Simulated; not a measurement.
VN: single-point calculation

VN (Fm-3m, 2 atoms in the cell), computed with DFT, PBE, paw_fr, spin-orbit coupling.

The structure derives from an entry of the Crystallography Open Database. The run did not end well.

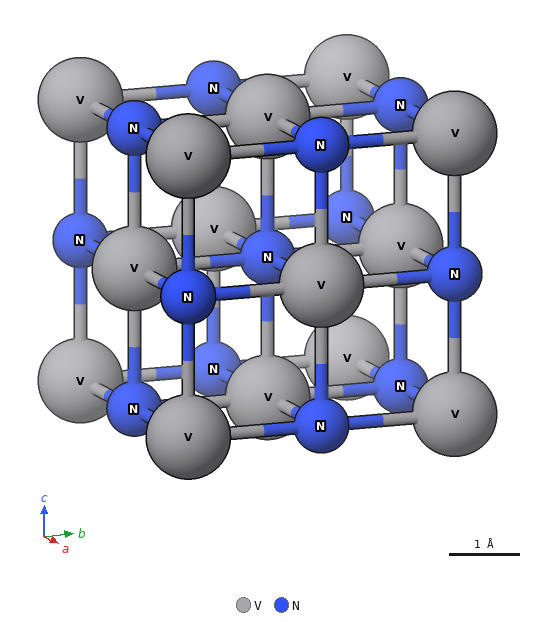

The input geometry (ball-and-stick view of the cell 4 times as large as that of the calculation, set on its symmetry axes, seen slightly off an axis). Near neighbours in the crystal (not all of them lie inside the picture): V has 6 N at 2.06 Å; N has 6 V at 2.06 Å.

**Input file**
```yaml
crystal:
  lattice:
    - [0.0, 2.064, 2.064]
    - [2.064, 0.0, 2.064]
    - [2.064, 2.064, 0.0]
  atoms:
    - { symbol: V, position: [0.0, 0.0, 0.0], spin: 2.0, spin_axis: [0, 0, 1] }
    - { symbol: "N", position: [0.5, 0.5, 0.5] }
magnetization:
  noncollinear: true
  spin_orbit: true
kpoints:
  mp_grid: { grid: [19, 19, 19] }
scf:
  occupations: { method: fermi_dirac, width: 0.05 }
  lower_state_search: standard
hamiltonian:
  xc: pbe
  pseudopotentials: { kind: paw_fr }
output:
  forces: true
  stress: true
  populations: true
  efg: { quadrupole_moments_barn: { V: -0.052, "N": 0.02044 } }
```

Launch command:
```bash
dft run input.yaml --threads 1 --pin off --max-ram 3072MiB --backend cpu --events-out ev --progress --plain --runs-dir out
```

**Output**
```
Warning: output.stress: scf.convergence.dr2_threshold = 1e-7 eV (the SCF's general default) is looser than the 2e-10 eV advised for a printed stress (1e-10 eV for each atom of the cell: 2). What an SCF threshold leaves in a stress goes as its square root, and in the free energy as the threshold itself, and one threshold admits the most on a small cell: of the crystals measured, under no hybrid functional and no lock of the moments, on runs that ended without the residual-converged pass, on stresses that held no estimate of that error, the worst erred by over 100 MPa in a component at 1e-7 eV an atom and by under 5 at 1e-10. Set scf.convergence.dr2_threshold to 2e-10 eV or tighter. The threshold is an SCF's pass mark: one that does not reach it within its budget of iterations ends unconverged, or closes short of it on a stop that the run arms, and scf.convergence.dr2_threshold's page says what that costs each kind of run
Engine: dft, x86_64-unknown-linux-gnu
Pseudopotentials: kind: paw_fr
Pseudopotential: V, paw_fr, valence charge 13, recommended cutoff 420 eV (normal), V.paw#standard-fr
Pseudopotential: N, paw_fr, valence charge 5, recommended cutoff 420 eV (normal), N.paw#standard-fr
Functional definition: PBE
  parameter kappa = 0.804
  parameter beta = 0.06672455060314922
  exchange = pbe_x(kappa = kappa, mu = beta*pi^2/3)
  correlation = pbe_c(beta = beta)
Crystal: 2 atoms, lattice volume = 17.586 Å³
Basis set: ecut = 420 eV, 331 PW (Γ), exchange–correlation on 40×40×40 points (8 copies of the dense FFT grid, shifted against one another)
Bands: 26, of which v1, the nominal top of the filled ones, is band 18 counted from 1 (17 counted from 0)
Symmetry: 8 space group operations + 8 with time reversal
Magnetic group: BNS 139.537 (UNI 1197), of the structure as read, at distance tolerance 2.6e-5 Å
k-points: 550 of 6859 (time reversal used)
Projection manifold: j_resolved (fully-relativistic pseudo-atomic orbitals)
Non-local potential: V, projectors of the file, l = 0: 3, l = 1: 4, l = 2: 6, l = 3: 2
Non-local potential: N, projectors of the file, l = 0: 2, l = 1: 4, l = 2: 2
PAW form: soft (Blöchl's): semilocal exchange-correlation on the pseudo side does not see the compensation charge
PAW one-centre angular grid: V, 590 points (default); XC on 64 Gauss nodes
PAW one-centre angular grid: N, 110 points (default); XC on 64 Gauss nodes
Initial density: superposition of atomic densities (chi_scale 0.1, normalization cell, long waves kept (reshape's long-wave potential 0.00 eV rms))
Starting moments: Σ|m| = 2 μB on 1 of 2 sites
Initial wavefunctions: pseudopotential atomic-orbital guess
Functional: x = pbe(κ = 0.804, μ = 0.2195149727645171), c = pbe(β = 0.06672455060314922)
SCF iter   1: F=—  HF=-3298.215479 eV  |F-HF|=—  |Δ(HF+E_count)|=         —  Δρ=1.47e-1  dr2=8.35e-1  dr2_m=8.68e-1  ethr=3.10e-3  |M|=1.04e0 ∫|m|=1.13e0 μB  |m|>n=0.0e0 m-floor=0.0e0 τ_xc=0.0e0 mc-row=0.0e0  β_m=0.30  ⟨swp⟩=6.6  Hψ=70313  notcnv=0  defer=7
preconditioner: auto → none  [metal: Δε(μ)=0.002 eV  Ē_g=9.399 eV  σ=0.050 eV  W_gap=0.01  n_scr=8 (ndim 8)  ℏωp=28.0 eV  f_vac=0.000  D(μ)=1.97/eV (n_scr^D=26)  sad-step TF]
SCF iter   2: F=—  HF=-3298.221801 eV  |F-HF|=—  |Δ(HF+E_count)|=   6.32e-3  Δρ=1.08e-1  dr2=1.34e-1  dr2_m=4.69e-1  ethr=3.10e-3  |M|=9.90e-1 ∫|m|=1.09e0 μB  |m|>n=0.0e0 m-floor=0.0e0 τ_xc=5.6e-5 mc-row=0.0e0  β_m=0.30  ⟨swp⟩=2.0  Hψ=21962  notcnv=0  defer=551
SCF iter   3: F=—  HF=-3298.285106 eV  |F-HF|=—  |Δ(HF+E_count)|=   6.33e-2  Δρ=8.63e-2  dr2=2.63e-2  dr2_m=3.00e-1  ethr=7.47e-4  |M|=9.15e-1 ∫|m|=1.02e0 μB  |m|>n=0.0e0 m-floor=0.0e0 τ_xc=7.9e-5 mc-row=0.0e0  β_m=0.30  ⟨swp⟩=6.2  Hψ=112057  notcnv=0  defer=1759
automatic band count: the SCF goes on with 34 bands, as 26 were too few: the levels above may hold too much charge
SCF iter   4: F=—  HF=-3298.333016 eV  |F-HF|=—  |Δ(HF+E_count)|=   4.79e-2  Δρ=7.19e-2  dr2=1.76e-3  dr2_m=2.08e-1  ethr=1.46e-4  |M|=8.41e-1 ∫|m|=9.37e-1 μB  |m|>n=0.0e0 m-floor=0.0e0 τ_xc=8.3e-5 mc-row=0.0e0  β_m=0.30  ⟨swp⟩=2.3  Hψ=29802  notcnv=0  defer=3978
SCF iter   5: F=—  HF=-3298.361033 eV  |F-HF|=—  |Δ(HF+E_count)|=   2.80e-2  Δρ=5.90e-2  dr2=5.42e-5  dr2_m=1.40e-1  ethr=9.77e-6  |M|=7.86e-1 ∫|m|=8.75e-1 μB  |m|>n=0.0e0 m-floor=0.0e0 τ_xc=8.2e-5 mc-row=0.0e0  β_m=0.30  ⟨swp⟩=2.0  Hψ=28513  notcnv=0  defer=3978
SCF iter   6: F=—  HF=-3298.379651 eV  |F-HF|=—  |Δ(HF+E_count)|=   1.86e-2  Δρ=5.00e-2  dr2=1.12e-4  dr2_m=1.01e-1  ethr=3.01e-7  |M|=7.31e-1 ∫|m|=8.12e-1 μB  |m|>n=0.0e0 m-floor=0.0e0 τ_xc=7.6e-5 mc-row=0.0e0  β_m=0.30  ⟨swp⟩=2.4  Hψ=25530  notcnv=0  defer=3978
SCF iter   7: F=—  HF=-3298.393003 eV  |F-HF|=—  |Δ(HF+E_count)|=   1.34e-2  Δρ=4.28e-2  dr2=2.47e-4  dr2_m=7.39e-2  ethr=3.01e-7  |M|=6.79e-1 ∫|m|=7.55e-1 μB  |m|>n=0.0e0 m-floor=0.0e0 τ_xc=6.9e-5 mc-row=0.0e0  β_m=0.30  ⟨swp⟩=2.7  Hψ=29440  notcnv=0  defer=3978
SCF iter   8: F=—  HF=-3298.402973 eV  |F-HF|=—  |Δ(HF+E_count)|=   9.97e-3  Δρ=3.83e-2  dr2=7.75e-5  dr2_m=5.92e-2  ethr=3.01e-7  |M|=6.25e-1 ∫|m|=6.96e-1 μB  |m|>n=0.0e0 m-floor=0.0e0 τ_xc=6.2e-5 mc-row=0.0e0  β_m=0.30  ⟨swp⟩=2.5  Hψ=27036  notcnv=0  defer=3972
SCF iter   9: F=—  HF=-3298.411120 eV  |F-HF|=—  |Δ(HF+E_count)|=   8.15e-3  Δρ=3.44e-2  dr2=2.63e-4  dr2_m=4.76e-2  ethr=3.01e-7  |M|=5.76e-1 ∫|m|=6.42e-1 μB  |m|>n=0.0e0 m-floor=0.0e0 τ_xc=5.5e-5 mc-row=0.0e0  β_m=0.30  ⟨swp⟩=2.1  Hψ=27194  notcnv=0  defer=3966
Mixer restart at iter 9: flushing history
spin-set hold released at iteration 9 (site moments contracting): the magnetisation degrees of freedom join the quasi-Newton model from the next iteration; the mixer history was flushed
SCF iter  10: F=—  HF=-3298.417752 eV  |F-HF|=—  |Δ(HF+E_count)|=   6.63e-3  Δρ=3.07e-2  dr2=5.60e-5  dr2_m=3.79e-2  ethr=3.01e-7  |M|=5.32e-1 ∫|m|=5.94e-1 μB  |m|>n=0.0e0 m-floor=0.0e0 τ_xc=4.7e-5 mc-row=0.0e0  β_m=0.29  ⟨swp⟩=2.4  Hψ=26840  notcnv=0  defer=3966
SCF iter  11: F=—  HF=-3298.439138 eV  |F-HF|=—  |Δ(HF+E_count)|=   2.14e-2  Δρ=2.07e-2  dr2=1.72e-2  dr2_m=1.73e-2  ethr=3.01e-7  |M|=3.75e-1 ∫|m|=4.18e-1 μB  |m|>n=0.0e0 m-floor=0.0e0 τ_xc=2.7e-5 mc-row=0.0e0  β_m=0.39  ⟨swp⟩=2.9  Hψ=34621  notcnv=0  defer=3969
SCF iter  12: F=—  HF=-3298.449727 eV  |F-HF|=—  |Δ(HF+E_count)|=   1.06e-2  Δρ=3.90e-3  dr2=7.01e-4  dr2_m=6.13e-4  ethr=3.01e-7  |M|=1.47e-1 ∫|m|=1.62e-1 μB  |m|>n=0.0e0 m-floor=0.0e0 τ_xc=8.7e-6 mc-row=0.0e0  β_m=0.67  ⟨swp⟩=3.2  Hψ=38663  notcnv=0  defer=3981
SCF iter  13: F=—  HF=-3298.451000 eV  |F-HF|=—  |Δ(HF+E_count)|=   1.27e-3  Δρ=2.64e-3  dr2=2.81e-5  dr2_m=2.82e-4  ethr=3.01e-7  |M|=1.06e-1 ∫|m|=1.14e-1 μB  |m|>n=0.0e0 m-floor=0.0e0 τ_xc=4.5e-6 mc-row=0.0e0  β_m=0.83  ⟨swp⟩=2.6  Hψ=28040  notcnv=0  defer=3840
SCF iter  14: F=—  HF=-3298.451864 eV  |F-HF|=—  |Δ(HF+E_count)|=   8.65e-4  Δρ=1.16e-3  dr2=5.25e-5  dr2_m=5.40e-5  ethr=1.56e-7  |M|=4.32e-2 ∫|m|=4.51e-2 μB  |m|>n=0.0e0 m-floor=0.0e0 τ_xc=8.7e-7 mc-row=0.0e0  β_m=0.70  ⟨swp⟩=2.9  Hψ=26849  notcnv=0  defer=3840
SCF iter  15: F=—  HF=-3298.451944 eV  |F-HF|=—  |Δ(HF+E_count)|=   7.96e-5  Δρ=5.96e-4  dr2=2.10e-6  dr2_m=1.43e-5  ethr=1.56e-7  |M|=2.02e-2 ∫|m|=2.04e-2 μB  |m|>n=0.0e0 m-floor=0.0e0 τ_xc=2.8e-7 mc-row=0.0e0  β_m=0.85  ⟨swp⟩=2.1  Hψ=25215  notcnv=0  defer=3840
SCF iter  16: F=—  HF=-3298.451972 eV  |F-HF|=—  |Δ(HF+E_count)|=   2.82e-5  Δρ=8.93e-5  dr2=8.17e-8  dr2_m=3.21e-7  ethr=1.17e-8  |M|=8.29e-4 ∫|m|=8.47e-4 μB  |m|>n=0.0e0 m-floor=0.0e0 τ_xc=2.5e-9 mc-row=0.0e0  β_m=0.93  ⟨swp⟩=2.8  Hψ=26184  notcnv=0  defer=3840
SCF iter  17: F=—  HF=-3298.451972 eV  |F-HF|=—  |Δ(HF+E_count)|=   1.14e-7  Δρ=7.87e-5  dr2=7.75e-8  dr2_m=2.50e-7  ethr=4.54e-10  |M|=2.52e-3 ∫|m|=2.66e-3 μB  |m|>n=0.0e0 m-floor=0.0e0 τ_xc=2.0e-9 mc-row=0.0e0  β_m=0.93  ⟨swp⟩=8.3  Hψ=86548  notcnv=0
SCF iter  18: F=—  HF=-3298.451972 eV  |F-HF|=—  |Δ(HF+E_count)|=   4.11e-7  Δρ=1.13e-5  dr2=3.91e-9  dr2_m=5.18e-9  ethr=4.30e-10  |M|=3.53e-4 ∫|m|=3.69e-4 μB  |m|>n=0.0e0 m-floor=0.0e0 τ_xc=1.0e-10 mc-row=0.0e0  β_m=0.96  ⟨swp⟩=5.0  Hψ=64730  notcnv=0
```

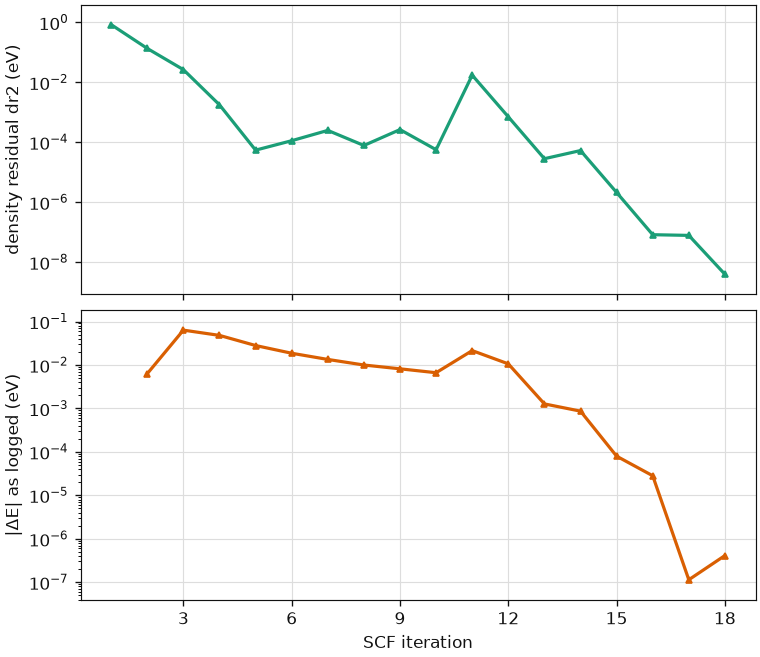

Convergence of the self-consistent field: density residual dr2 and size of the energy change against the SCF iteration. The run ended after 18 iterations.

**What the run reported**

```csv
quantity,value
outcome,stopped at the time limit
space group (tolerance 0.01 Å),Fm-3m (225)
hardware,"1 thread of Intel Xeon @ 2.50GHz (Skylake/Cascade Lake), 189 GiB of memory available, shared host"
wall time,4.9 min
peak memory,0.95 GiB
```

Settings chosen away from the usual ones: hamiltonian.pseudopotentials = {"kind": "paw_fr"}, magnetization = {"noncollinear": true, "spin_orbit": true}, scf.lower_state_search = "standard". The run was cut off by its time limit, so the output is incomplete. The program warns: the SCF threshold is looser than advised for the printed stress.
